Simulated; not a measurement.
## MnZn7S9: geometry relaxation (part 3 of 3)

MnZn7S9 (defect cell, 17 atoms in the cell); DFT PBE, scalar-relativistic, plane waves, PAW, spin-polarised; cutoff 420 eV, 2×2×2 k-mesh, Gaussian smearing of 0.02 eV, collinear spins. The structure derives from a Materials Project entry. It belongs to a series of runs on one base structure; here: Mn on a Zn site beside a Zn vacancy, charge +0, atoms relaxed.

Geometry of the input (Å; fractional positions):
```
0.0000  -6.6618  0.0000
5.7693  -3.3309  0.0000
0.0000  -2.2206  9.4493
Mn 0.6667  0.6667  0.9999
Zn 0.3334  0.3333  0.9999
Zn 0.4444  0.6667  0.6668
Zn 0.1111  0.3333  0.6668
Zn 0.7777  1.0000  0.6668
Zn 0.2221  0.6667  0.3336
Zn 0.8888  0.3333  0.3336
Zn 0.5555  1.0000  0.3336
S  0.5834  0.6667  0.2499
S  0.2500  0.3333  0.2499
S  0.9167  0.0000  0.2499
S  0.1388  0.6667  0.5836
S  0.8055  0.3333  0.5836
S  0.4721  1.0000  0.5836
S  0.3612  0.6667  0.9163
S  0.0279  0.3333  0.9163
S  0.6946  0.0000  0.9163
```

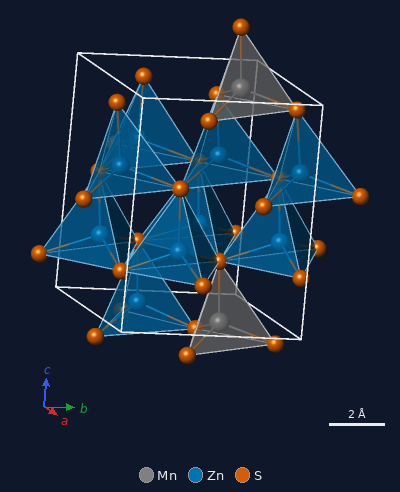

The geometry at step 4 of the log (polyhedral view of the cell of the calculation, seen slightly off an axis; polyhedra are completed across the faces of the cell).

Output, continued
```
--- Relaxed structure (6 steps of the walk, 6 accepted, 0 SCFs on fresh bases) ---
  F+E_penalty+E_count = -35261.92434111 eV   max|allowed force component| = 1.392e-2 eV/Å
  atoms:
    - { symbol: Mn, position: [0.6679389658562787, 0.666358154558583, 0.9995735335164755] }
    - { symbol: Zn, position: [0.33072822541120067, 0.33328725024060507, 1.009985407807361] }
    - { symbol: Zn, position: [0.4489427956644596, 0.6640131287827513, 0.6689414265955996] }
    - { symbol: Zn, position: [0.10871088890843486, 0.3373591951261406, 0.6651882939280682] }
    - { symbol: Zn, position: [0.7761458167263824, 0.9959585803639646, 0.6661674159106952] }
    - { symbol: Zn, position: [0.2074733005826819, 0.6822286083432588, 0.3313139995147616] }
    - { symbol: Zn, position: [0.8917928636502515, 0.31613067909281356, 0.3313609076884622] }
    - { symbol: Zn, position: [0.5685886231516899, 1.0028862392287092, 0.3316251200510778] }
    - { symbol: S, position: [0.584737283927869, 0.667589637861169, 0.24526699745191477] }
    - { symbol: S, position: [0.2472752070792406, 0.33448188680782004, 0.25591012656201173] }
    - { symbol: S, position: [0.9190764751118715, -0.00013808021263113932, 0.23985968006999614] }
    - { symbol: S, position: [0.14206714177138582, 0.6683943561382594, 0.5845552119707016] }
    - { symbol: S, position: [0.8058629918178835, 0.32923368856545054, 0.584531425162631] }
    - { symbol: S, position: [0.4679749971043333, 0.9998928045770962, 0.5844666022331834] }
    - { symbol: S, position: [0.3986586844468563, 0.6443796732414054, 0.9183644101277199] }
    - { symbol: S, position: [0.01258986405865209, 0.3743074982803354, 0.9155723651556983] }
    - { symbol: S, position: [0.671423780730529, -0.016363300995730273, 0.9173533582536421] }
--- Löwdin populations: 17 sites ---
  site symbol       q [e]    m [muB]
     0     Mn     14.1304     2.9888
     1     Zn     10.7197     0.0134
     2     Zn     10.7173     0.0065
     3     Zn     10.7193     0.0066
     4     Zn     10.7194     0.0066
     5     Zn     10.7310     0.0027
     6     Zn     10.7318     0.0025
     7     Zn     10.7305     0.0028
     8      S      6.9141     0.0694
     9      S      7.0715     0.0052
    10      S      7.0258    -0.0156
    11      S      7.0539    -0.0133
    12      S      7.0576    -0.0073
    13      S      7.0569    -0.0085
    14      S      6.7036    -0.0377
    15      S      6.6914    -0.0591
    16      S      6.6843    -0.0587
  spilling = 0.010075 (of n_electrons = 153.000000)
```

File populations.tsv
```
# site	symbol	l	j	q_up	q_dn
# orbitals = lowdin
# n_electrons = 153.000000
# spilling = 0.010075
0	Mn	0_3S	-	0.999549	0.999632
0	Mn	0_4S	-	0.278468	0.251895
0	Mn	1_3P	-	2.997226	2.996945
0	Mn	2_3D	-	4.284377	1.322315
1	Zn	0_4S	-	0.384869	0.369071
1	Zn	2_3D	-	4.981662	4.984108
2	Zn	0_4S	-	0.376169	0.368793
2	Zn	2_3D	-	4.985749	4.986592
3	Zn	0_4S	-	0.377402	0.369515
3	Zn	2_3D	-	4.985530	4.986848
4	Zn	0_4S	-	0.377395	0.369468
4	Zn	2_3D	-	4.985592	4.986911
5	Zn	0_4S	-	0.380634	0.376835
5	Zn	2_3D	-	4.986201	4.987292
6	Zn	0_4S	-	0.380475	0.377339
6	Zn	2_3D	-	4.986664	4.987349
7	Zn	0_4S	-	0.380072	0.376658
7	Zn	2_3D	-	4.986579	4.987201
8	S	0_3S	-	0.929086	0.919343
8	S	1_3P	-	2.562673	2.503024
9	S	0_3S	-	0.930584	0.928918
9	S	1_3P	-	2.607792	2.604254
10	S	0_3S	-	0.936975	0.936844
10	S	1_3P	-	2.568106	2.583874
11	S	0_3S	-	0.931202	0.929382
11	S	1_3P	-	2.589110	2.604225
12	S	0_3S	-	0.930879	0.929139
12	S	1_3P	-	2.594281	2.603314
13	S	0_3S	-	0.930868	0.929022
13	S	1_3P	-	2.593348	2.603685
14	S	0_3S	-	0.929293	0.920303
14	S	1_3P	-	2.403640	2.450372
15	S	0_3S	-	0.929645	0.920546
15	S	1_3P	-	2.386473	2.454707
16	S	0_3S	-	0.928669	0.920733
16	S	1_3P	-	2.384139	2.450760
```

Trajectory as extended XYZ (Å, eV, eV/Å), 6 frames, from step=1 to step=6
```
17
Lattice="0.0000 -6.6618 0.0000 5.7693 -3.3309 0.0000 0.0000 -2.2206 9.4493" Properties=species:S:1:pos:R:3:forces:R:3 step=1 energy=-35261.49949
Mn    3.8462   -8.8824    9.4483   -0.0095   0.0063  -0.7499
Zn    1.9231   -5.5515    9.4483   -0.0084  -0.0096  -0.0033
Zn    3.8462   -6.6618    6.3004    0.0025  -0.0227   0.1232
Zn    1.9231   -3.3309    6.3004    0.0057   0.0051   0.0972
Zn    5.7693   -9.9927    6.3004   -0.0086   0.0239   0.0635
Zn    3.8462   -4.4412    3.1522    0.3355   0.3664  -0.1411
Zn    1.9231   -7.7721    3.1522   -0.5046   0.0959  -0.1416
Zn    5.7693   -7.7721    3.1522    0.1654  -0.4469  -0.1325
S     3.8462   -6.6618    2.3612    0.0096  -0.0132  -0.3115
S     1.9231   -3.3309    2.3612    0.0038  -0.0008   0.0172
S     0.0000   -6.6618    2.3612   -0.0272  -0.0261   0.2465
S     3.8462   -4.4412    5.5142   -0.0154  -0.0854   0.0485
S     1.9231   -7.7721    5.5142    0.0355   0.0114   0.0668
S     5.7693   -7.7721    5.5142   -0.0186   0.0969   0.0518
S     3.8462   -6.6618    8.6582   -0.0730  -0.9742   0.2713
S     1.9231   -3.3309    8.6582    0.8990   0.4114   0.2585
S     0.0000   -6.6618    8.6582   -0.7918   0.5615   0.2353
17
Lattice="0.0000 -6.6618 0.0000 5.7693 -3.3309 0.0000 0.0000 -2.2206 9.4493" Properties=species:S:1:pos:R:3:forces:R:3 step=2 energy=-35261.76073
Mn    3.8491   -8.8842    9.4399   -0.0157  -0.0121  -0.4235
Zn    1.9235   -5.5535    9.4505   -0.0060  -0.0138   0.1347
Zn    3.8402   -6.6755    6.3235    0.0124  -0.0158  -0.0073
Zn    1.9414   -3.3262    6.3119    0.0011   0.0202  -0.0379
Zn    5.7592   -9.9733    6.3014   -0.0140   0.0030  -0.0686
Zn    3.8654   -4.4295    3.1414    0.2519   0.2576  -0.0880
Zn    1.8877   -7.7641    3.1416   -0.3702   0.0780  -0.0846
Zn    5.7762   -7.8001    3.1407    0.1114  -0.3367  -0.0827
S     3.8433   -6.6690    2.3441    0.0117  -0.0022  -0.2850
S     1.9241   -3.3322    2.3644   -0.0100  -0.0037  -0.0124
S    -0.0079   -6.6638    2.3478    0.0037   0.0021   0.1231
S     3.8513   -4.4581    5.5149   -0.0369  -0.0313   0.0998
S     1.9133   -7.7663    5.5162    0.0538  -0.0060   0.1032
S     5.7756   -7.7505    5.5139   -0.0242   0.0369   0.0943
S     3.8140   -6.7389    8.6782   -0.0475  -0.6162   0.1585
S     2.0140   -3.3270    8.6676    0.5866   0.2700   0.1763
S    -0.0466   -6.5872    8.6575   -0.5080   0.3702   0.1998
17
Lattice="0.0000 -6.6618 0.0000 5.7693 -3.3309 0.0000 0.0000 -2.2206 9.4493" Properties=species:S:1:pos:R:3:forces:R:3 step=3 energy=-35261.86890
Mn    3.8489   -8.8877    9.4260    0.0573   0.0065   0.5046
Zn    1.9267   -5.5591    9.5470    0.0023   0.0018   0.0728
Zn    3.8361   -6.6959    6.3323    0.0216   0.0342  -0.0181
Zn    1.9568   -3.3153    6.3025   -0.0383  -0.0002  -0.0195
Zn    5.7383   -9.9593    6.2831    0.0073  -0.0473   0.0217
Zn    3.9431   -4.3893    3.1212   -0.1027  -0.1007   0.0665
Zn    1.8047   -7.7239    3.1248    0.1366  -0.0569   0.0666
Zn    5.7792   -7.8827    3.1251   -0.0278   0.1402   0.0668
S     3.8425   -6.6738    2.2798    0.0150   0.0354   0.2542
S     1.9237   -3.3348    2.4347    0.0115   0.0216  -0.1246
S    -0.0066   -6.6567    2.2558   -0.0107  -0.0215  -0.0694
S     3.8423   -4.4777    5.5283    0.1152   0.0072  -0.0447
S     1.9088   -7.7572    5.5310   -0.0914  -0.0035  -0.0565
S     5.7776   -7.7377    5.5271   -0.0163  -0.0011  -0.0482
S     3.7266   -6.8808    8.6942   -0.1032   0.5711  -0.2026
S     2.1974   -3.3435    8.6749   -0.4850  -0.3888  -0.2557
S    -0.1222   -6.4242    8.6679    0.5085  -0.1980  -0.2139
17
Lattice="0.0000 -6.6618 0.0000 5.7693 -3.3309 0.0000 0.0000 -2.2206 9.4493" Properties=species:S:1:pos:R:3:forces:R:3 step=4 energy=-35261.91004
Mn    3.8422   -8.8889    9.4317   -0.0409  -0.0188  -0.0871
Zn    1.9220   -5.5528    9.5423    0.0027  -0.0026  -0.0094
Zn    3.8288   -6.6810    6.3211    0.0033  -0.0297   0.0214
Zn    1.9448   -3.3365    6.2808    0.0127   0.0168   0.0154
Zn    5.7590   -9.9690    6.2929   -0.0218   0.0174  -0.0083
Zn    3.9125   -4.4089    3.1386    0.1089   0.0861  -0.0445
Zn    1.8533   -7.7410    3.1377   -0.1400   0.0596  -0.0397
Zn    5.7784   -7.8348    3.1351    0.0218  -0.1454  -0.0397
S     3.8471   -6.6597    2.3040    0.0146  -0.0303   0.0179
S     1.9319   -3.3284    2.4051   -0.0177  -0.0112   0.0978
S    -0.0025   -6.6595    2.3151    0.0108   0.0399  -0.0238
S     3.8672   -4.4695    5.5214   -0.0888  -0.0232   0.0406
S     1.9018   -7.7689    5.5217    0.0750  -0.0140   0.0355
S     5.7646   -7.7474    5.5188    0.0073   0.0369   0.0255
S     3.7030   -6.8281    8.6804    0.0793  -0.1209  -0.0244
S     2.1452   -3.3823    8.6479    0.1229   0.1644   0.0145
S    -0.0755   -6.4428    8.6609   -0.1500  -0.0247   0.0081
17
Lattice="0.0000 -6.6618 0.0000 5.7693 -3.3309 0.0000 0.0000 -2.2206 9.4493" Properties=species:S:1:pos:R:3:forces:R:3 step=5 energy=-35261.92351
Mn    3.8471   -8.8901    9.4470   -0.0001  -0.0121   0.0067
Zn    1.9231   -5.5558    9.5449   -0.0006  -0.0072   0.0136
Zn    3.8336   -6.6880    6.3261    0.0002  -0.0062  -0.0039
Zn    1.9460   -3.3242    6.2898    0.0024   0.0057  -0.0091
Zn    5.7463   -9.9688    6.2873   -0.0090   0.0018   0.0071
Zn    3.9343   -4.3913    3.1291    0.0020   0.0019   0.0046
Zn    1.8205   -7.7281    3.1295   -0.0066  -0.0019   0.0063
Zn    5.7857   -7.8645    3.1313    0.0023  -0.0029   0.0086
S     3.8495   -6.6663    2.3249    0.0052   0.0131  -0.0564
S     1.9293   -3.3282    2.4204   -0.0018  -0.0016  -0.0195
S    -0.0047   -6.6536    2.2588    0.0084  -0.0089   0.0255
S     3.8502   -4.4753    5.5219    0.0357   0.0294   0.0041
S     1.9050   -7.7622    5.5221   -0.0232  -0.0085   0.0013
S     5.7709   -7.7430    5.5205   -0.0091  -0.0206   0.0063
S     3.7187   -6.8394    8.6837    0.0061  -0.0159  -0.0087
S     2.1571   -3.3659    8.6562    0.0246   0.0262  -0.0035
S    -0.0890   -6.4549    8.6621   -0.0363   0.0076   0.0170
17
Lattice="0.0000 -6.6618 0.0000 5.7693 -3.3309 0.0000 0.0000 -2.2206 9.4493" Properties=species:S:1:pos:R:3:forces:R:3 step=6 energy=-35261.92434
Mn    3.8444   -8.8889    9.4453   -0.0132  -0.0003   0.0088
Zn    1.9228   -5.5562    9.5436    0.0055  -0.0024   0.0021
Zn    3.8309   -6.6880    6.3210   -0.0033   0.0003  -0.0005
Zn    1.9463   -3.3250    6.2856   -0.0007  -0.0009  -0.0038
Zn    5.7460   -9.9673    6.2948   -0.0018   0.0026   0.0092
Zn    3.9360   -4.3903    3.1307   -0.0038  -0.0013   0.0013
Zn    1.8239   -7.7298    3.1311    0.0015  -0.0061   0.0044
Zn    5.7860   -7.8648    3.1336    0.0002   0.0030   0.0048
S     3.8515   -6.6637    2.3176    0.0073  -0.0013   0.0009
S     1.9297   -3.3297    2.4182    0.0085   0.0062  -0.0013
S    -0.0008   -6.6549    2.2665   -0.0058   0.0032  -0.0058
S     3.8562   -4.4709    5.5236   -0.0130  -0.0092  -0.0087
S     1.8995   -7.7632    5.5234    0.0098   0.0036  -0.0075
S     5.7687   -7.7460    5.5228    0.0067   0.0035  -0.0080
S     3.7176   -6.8415    8.6779   -0.0094   0.0139   0.0024
S     2.1595   -3.3638    8.6515    0.0010  -0.0044   0.0023
S    -0.0944   -6.4555    8.6683    0.0108  -0.0103  -0.0007
```

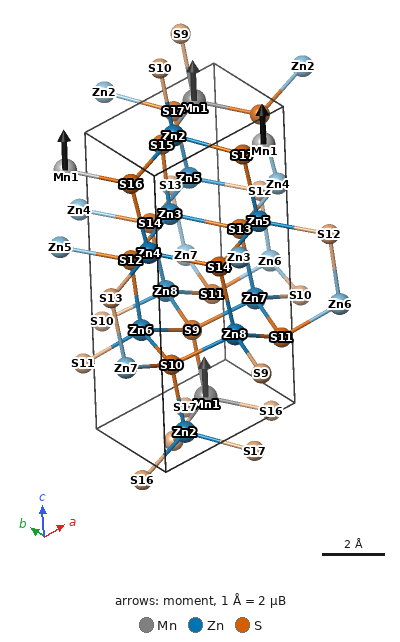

Magnetic moments of the sites as black arrows (ball-and-stick view of the cell of the calculation, seen slightly off an axis; neighbours outside the cell are drawn fainter; atoms are numbered from 1 in the order of the input); small moments hardly show. The run is collinear, so the axis drawn is arbitrary. Site moments: Mn1 (2.68 μB). They are counted near the atoms and needn't add up to the moment of the cell.

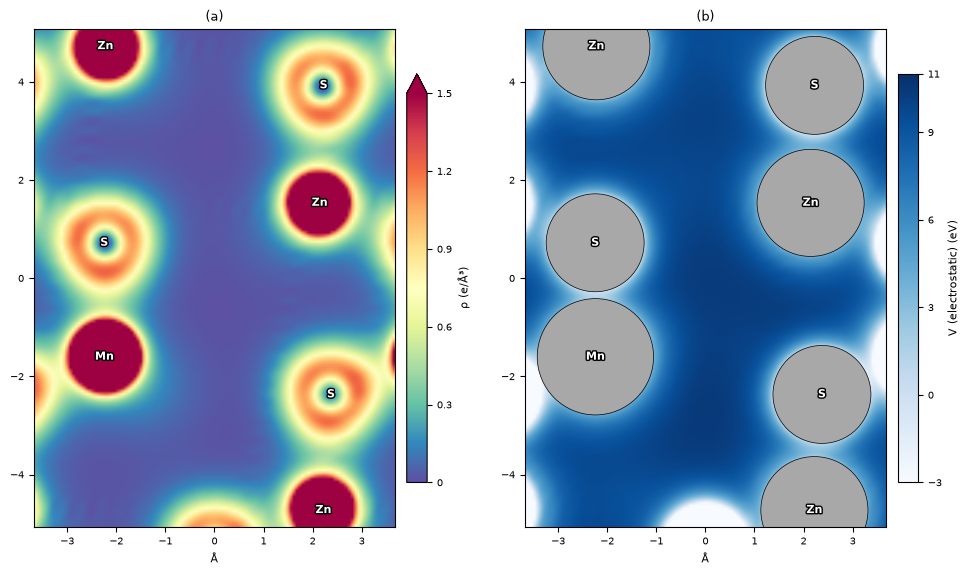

(a) valence pseudo-density; (b) electrostatic potential (local pseudopotential plus Hartree) felt by an electron on the (010) plane of the calculation cell. Grey discs, where drawn, cover atomic cores. The section cuts through Mn, Zn and S sites. Mn–S (2.32 Å): ρ is about 0.57 e/Å³ halfway. Zn–S (2.36 Å): the density is about 0.48 e/Å³ at the midpoint. Zn–S (2.36 Å): ρ is about 0.48 e/Å³ halfway. Away from the nuclei the density in this plane falls to 0.01 e/Å³ at its lowest. Outside the cores the potential energy rises away from the atoms and is highest about 2.0 Å from the nearest atoms; outside the discs it spans about 13 eV, and its zero is arbitrary. The plotted fields are those of the smooth pseudo-waves, so they aren't physical inside the PAW spheres.

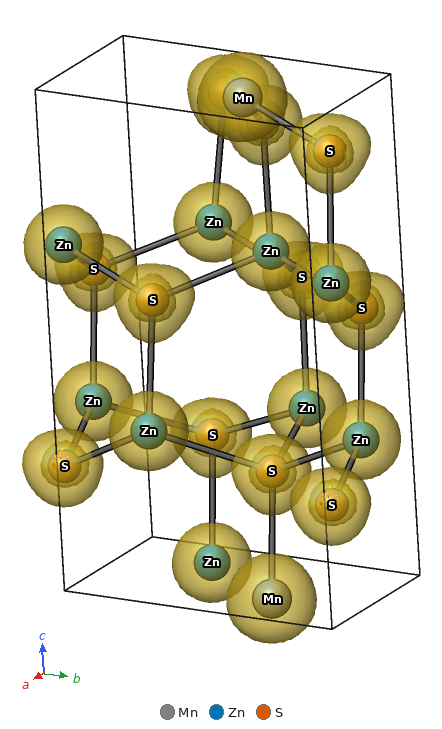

Isosurface of the valence charge density (pseudo) at 1 e/Å³ (yellow), seen slightly off an axis. Sticks mark near contacts. The outline is the calculation cell. At this value the density breaks into separate islands; it holds about 55 % of the electrons treated as valence (semicore included). It is pinched off along the Mn–S (2.18 Å), Zn–S (2.29 Å), Mn–S (2.32 Å) and Zn–S (2.35 Å) contacts. On the grid the lowest density along these lines, outside the cores, is 0.72 e/Å³ (Mn–S, 2.18 Å), 0.53 e/Å³ (Zn–S, 2.29 Å), 0.54 e/Å³ (Mn–S, 2.32 Å) and 0.47 e/Å³ (Zn–S, 2.35 Å).

Key numbers

- outcome: converged
- electrons treated: 153
- free energy: −35261.9243 eV
- Fermi energy: 5.270 eV
- gap on the k-point mesh: none (metallic)
- net moment of the cell: 3.00 μB
- integrated absolute moment: 3.62 μB
- final volume: 363.17 Å³
- largest force (length of the vector) at the end: 0.018 eV/Å
- hardware: 4 threads of Intel Xeon @ 2.70GHz, 189 GiB of memory available, shared host
- wall time: 2 min (CPU time 7.1 min)
- peak memory: 1.4 GiB

The k-point mesh may be coarse for a cell of this size, so the results may not be converged.
